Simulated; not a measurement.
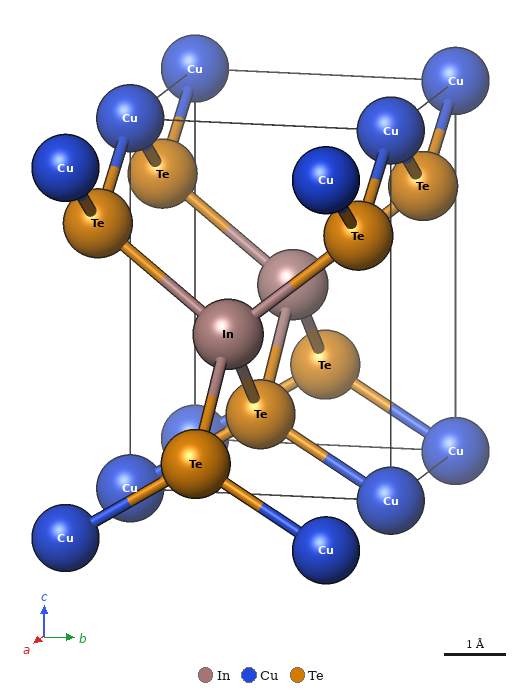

Reference structure: a symmetric starting cell of InCuTe2. Style: ball-and-stick. Shown: the cell of the calculation, repeated 2 × 1 × 1 with one cell outlined, slightly off an axis.

Computed with DFT PBE, scalar-relativistic, plane waves, PAW. Set-up: plane-wave cutoff 420 eV; k-point mesh 10 × 10 × 8; occupations gaussian; smearing width 0.1 eV; no spin polarisation.

Now this is done to it. The cell is strained by −3.8 % along c and −2.3 % across it (volume −8.1 %) and the Te atoms are displaced by 0.14 Å relative to the cell: Te3 0.14 Å along −c. No relaxation follows. The starting cell wasn't computed here and needn't be at equilibrium, so the pressure needn't be due to the change alone.

Input file:
```yaml
crystal:
  lattice:
    - [4.3204068626, 0.0, 0.0]
    - [0.0, 4.3204068626, 0.0]
    - [0.0, 0.0, 5.9745305582]
  atoms:
    - { symbol: In, position: [0.5, 0.5, 0.5] }
    - { symbol: Cu, position: [0.0, 0.0, 0.0] }
    - { symbol: Te, position: [0.0, 0.5, 0.1940438904] }
    - { symbol: Te, position: [0.5, 0.0, 0.8059561096] }
basis:
  ecutwfc: 420
kpoints:
  mp_grid: { grid: [10, 10, 8] }
hamiltonian:
  xc: pbe
scf:
  occupations: { method: gaussian, width: 0.1 }
output:
  forces: true
  stress: true
  eigenvalues: true
```

Command:
```bash
dft run input.yaml --threads 1 --pin off --max-ram 1331MiB --backend cpu --events-out ev --progress --plain --runs-dir out
```

### What is the effect?

Near-neighbour distances before and after: Cu–Te 2.588 → 2.452 Å, In–Te 2.825 → 2.830 Å. The space group stays P-4m2 (No. 115). The pressure is 6.9 GPa (not all of it need come from the change, since the unchanged cell can be under pressure at this level too). The principal stresses (compression positive) are 5.9 GPa along c and 7.4 GPa across it. The largest forces, 1.3 eV/Å, act on Te3 and Te4; on Te3 it points along +c. The forces point straight back along the displacements (cosine −1.00).

The changed structure in the same view:

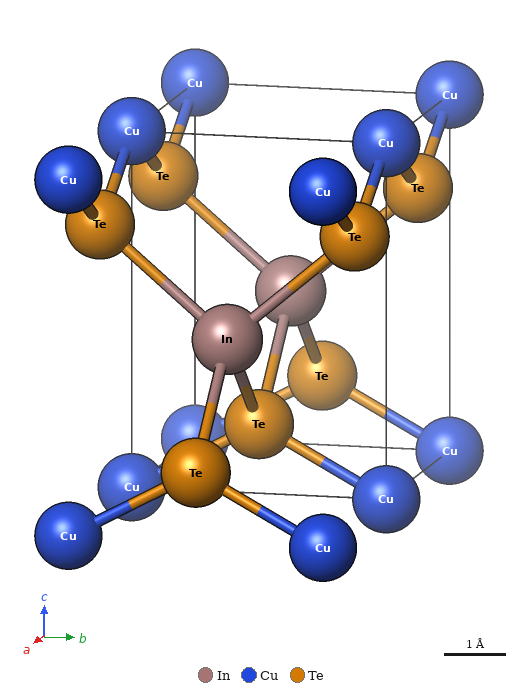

Time and hardware: the PBE single point behind this (4 atoms in its input) took 89 s of wall time on one thread (processor not recorded). The program was a development build.
